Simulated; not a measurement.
The structure in question:

```cif
data_structure
_symmetry_space_group_name_H-M 'P 1'
_symmetry_Int_Tables_number 1
_cell_length_a 4.0233
_cell_length_b 4.0233
_cell_length_c 7.7835
_cell_angle_alpha 90.000
_cell_angle_beta 90.000
_cell_angle_gamma 90.000
_cell_volume 125.99
loop_
_atom_site_label
_atom_site_type_symbol
_atom_site_fract_x
_atom_site_fract_y
_atom_site_fract_z
_atom_site_occupancy
Gd1 Gd 0.50000 0.00000 0.64745 1
Gd2 Gd 0.00000 0.50000 0.35255 1
Ti1 Ti 0.00000 0.00000 0.00000 1
Ti2 Ti 0.50000 0.50000 0.00000 1
Si1 Si 0.50000 0.00000 0.23040 1
Si2 Si 0.00000 0.50000 0.76960 1
```

**Work out the structure from the coordinates.**

The solid is GdTiSi. It is primitive tetragonal, space group P4/nmm (No. 129). The arrangement is known as PbFCl type. The cell holds 6 atoms (2 Gd, 2 Ti, 2 Si), Z = 2. Gd is linked to five Si at 3.00 to 3.25 Å. Ti is coordinated by four Ti and four Si (2.84 Å to Ti, 2.69 Å to Si). Si is coordinated by five Gd and four Ti (3.00 to 3.25 Å to Gd, 2.69 Å to Ti). The bonds build a three-dimensional framework.

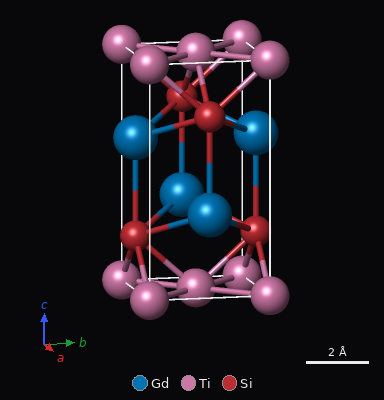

Shown here is a ball-and-stick view of the crystal, taken slightly off an axis. The edges of the conventional unit cell are marked.

The cell started as a structure as deposited in the Crystallography Open Database. Earlier steps of the study may have refined or changed the cell and positions. It was run through an electronic-structure code as a DFT input.

Run time: the r2SCAN single point behind this (6 atoms in its input) took 82 s of wall time on 4 threads of Arm Neoverse V2, with a peak memory of 0.86 GiB. The command was `dft run input.yaml --threads 4 --pin off --max-ram 8192MiB --backend cpu --events-out ev --progress --plain --runs-dir out`. The host was shared with other jobs. The program was a development build.
